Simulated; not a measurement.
## A point defect in TiO2: an electron-density study

Supercell: a = 7.14 Å, b = 7.14 Å, c = 10.92 Å, α = 71.54°, β = 71.54°, γ = 80.11°.

Computed with an electronic-structure code, DFT PBE, scalar-relativistic, plane waves, PAW.

Core electrons are frozen (PAW), so the maps are meaningful between the atoms, not at the nuclei.

### 1. The defect

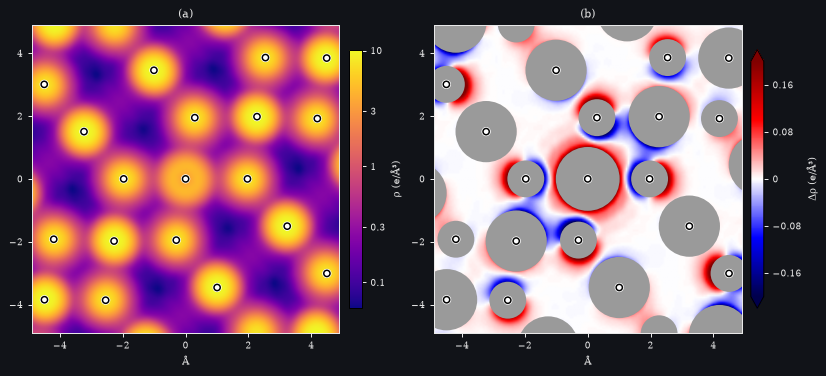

A point defect in TiO2, in a 48-site supercell (relaxed): (a) valence pseudo-density and (b) its difference from the perfect crystal, on a plane through the defect site (centre) and two of its neighbours; periodic copies of the defect may show near the edges. Circles mark nuclei; grey discs cover the cores in (b).

Host space group P4_2/mnm; k mesh 2×2×1, Gaussian smearing of 0.05 eV; spin-polarised. Periodic copies of the defect are only 7.1 Å apart, so its states may overlap. The defect started at one place with small seeded moments; other sites and spin states weren't tried.

Question: Which defect is it: Ta on a titanium site, a titanium vacancy or interstitial Li?

Answer: Ta on a titanium site: the site holds an atom whose density differs from that of its host twins. Counted by group (filled d shells left out), the cell holds 1 valence electron more than the perfect one.

### 2. Spin

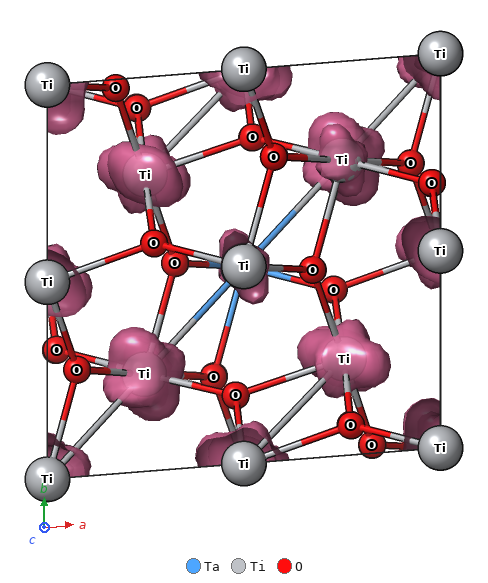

*Ta on a titanium site in TiO2 (48-site supercell, relaxed). Spin density (up less down): pink surfaces at −0.015, none at +0.015 e/Å³, in the supercell (defect at the centre) seen along the c axis.*

Question: What does the spin density show?

Answer: The supercell carries 0.8 μB, not a whole number, so levels are partly filled under the smearing. The unpaired spin is spread over 15 of the cell's 15 Ti atoms, so it isn't localised in this cell: under 10 % lies on the seven atoms within 2.0 Å of the site, out of 48. Shares are sums over atomic cells sized by the Bader volumes. The cell has no gap at its Fermi level, so the moment rests on partly filled levels; PBE's spreading of carriers and the small cell can cause this, and an isolated defect may keep a whole moment. Semilocal functionals often fail to trap an extra electron as a polaron in such oxides.

### 3. Changing the charge

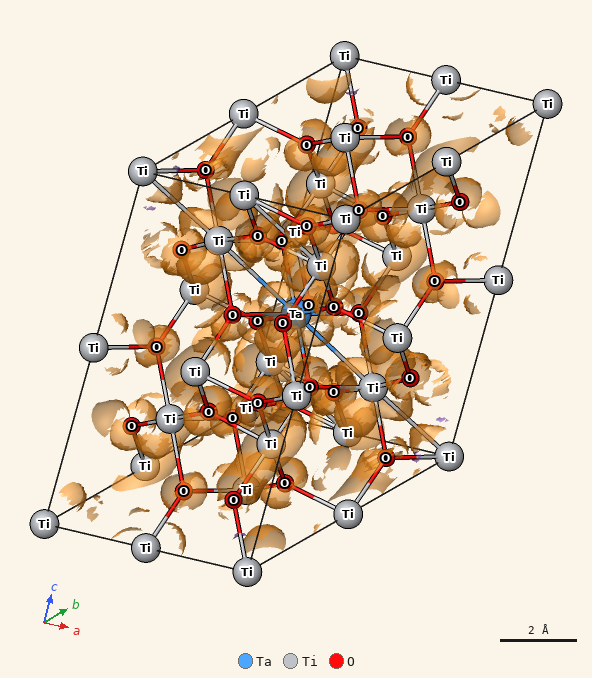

Ta on a titanium site in TiO2 (48-site supercell, charge +1 at the neutral defect's positions). Change of density from the neutral defect, for each electron removed, positive where density is lost: orange surfaces at +0.003 and purple ones at −0.003 1/Å³, in the supercell (defect at the centre) seen at an oblique angle (the regions close to the nuclei are left out). Cores are masked to 1.0 Å (Ta), 1.0 Å (Ti) and 0.6 Å (O).

Host space group P4_2/mnm; k mesh 2×2×1, Gaussian smearing of 0.05 eV; spin-polarised; the charge is compensated by a uniform background, with no correction for the cell's size. Periodic copies of the defect are only 7.1 Å apart, so its states may overlap. The defect started at one place with small seeded moments; other sites and spin states weren't tried.

Question: Where does the charge come from or go?

Answer: The map is the change of the whole density, so it holds the host's screening as well as the carrier: under 10 % of it stands above the even share that like atoms far from the site hold, and about 15 % lies on the seven atoms within 2.0 Å of the site, out of 48.
Shares are sums over atomic cells sized by the Bader volumes.
The moment goes from 0.8 to 0.0 μB; a value that isn't whole means levels partly filled under the smearing.
The neutral cell has no gap at its Fermi level: its highest electrons sit in a partly filled band, so moments needn't be whole; PBE's narrow gaps, its spreading of carriers and the small cell can add to this.

Timing: 4 timed runs behind this (inputs of 48 atoms) needed 5.2 s to 4.4 min of wall time each, on 4 threads of AMD EPYC 7R43 (Zen 3). Launch command: `dft run input.yaml --threads 4 --pin off --max-ram 10240MiB --backend cpu --events-out ev --progress --plain --runs-dir out`. The machines were shared, so the times are rough. The program was a development build.
